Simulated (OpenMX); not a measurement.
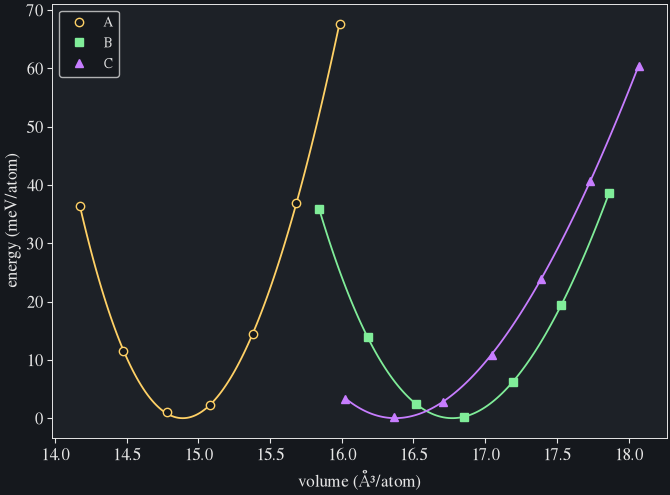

Plotted: energy against volume, with one curve for each element, for Ag, Au and Pt (all in space group Fm-3m (No. 225)). The labels are replaced by letters.

Calculation (OpenMX 3.8.5): DFT in numerical atomic orbitals with pseudopotentials, no spin polarisation; energies at scaled volumes of the given cell, shape and fractions fixed, counted from the fit's minimum, third-order Birch-Murnaghan fit. Level: LDA.

- occupations: Fermi–Dirac
- smearing width: 0.05 eV
- potentials: OpenMX 2013 LDA set

Which letter stands for which compound?

Answer. A: Pt; B: Au; C: Ag.

Note: spin-orbit coupling left out, heavy elements (Pt, Au).

Cost: 21 of the runs behind this (LDA single point) needed 40 s to 4.4 min of wall time each (median 1.9 min), on one thread of various Arm Neoverse and Intel Xeon processors. The hosts were shared, so the times are rough.
